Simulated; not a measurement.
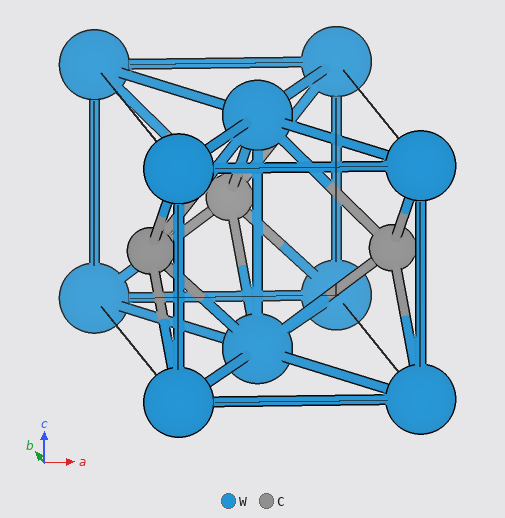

Crystal structure, ball-and-stick style, seen slightly off an axis. The edges of the conventional unit cell are marked.

Lattice parameters: a = 2.901 Å, b = 5.024 Å, c = 2.829 Å, α = 90.00°, β = 92.15°, γ = 90.00°.

Question: Work out the formula from the picture.

Answer: WC. The cell holds 2 W, 2 C, counting shared atoms by their share.

Question: What lattice type does the structure have?

Answer: Base-centred monoclinic.

Question: Which space group does it belong to?

Answer: C2 (No. 5), with W on 2a and C on 2b.

Question: Give the coordination environment of C.

Answer: Six W in a trigonal prismatic arrangement at about 2.2 Å.

Question: Describe the bonded network.

Answer: The bonds build a three-dimensional framework.

The structure was taken from a measured structure from the Crystallography Open Database. The cell was then strained or its atoms displaced on purpose. A calculation with the program used it as input.

At this level of theory the run's own cell isn't at rest (compressed, at 5 GPa), so its distances can differ from those at equilibrium, the more so the softer the solid.

Cost: the r2SCAN single point behind this (2 atoms in its input) took 77 s of wall time on one thread of Intel Xeon at 2.7 GHz, with a peak memory of 0.88 GiB. The command was `dft run input.yaml --threads 1 --pin off --max-ram 2560MiB --backend cpu --events-out ev --progress --plain --runs-dir out`. The host was shared, so the time is rough. The program was a development build.
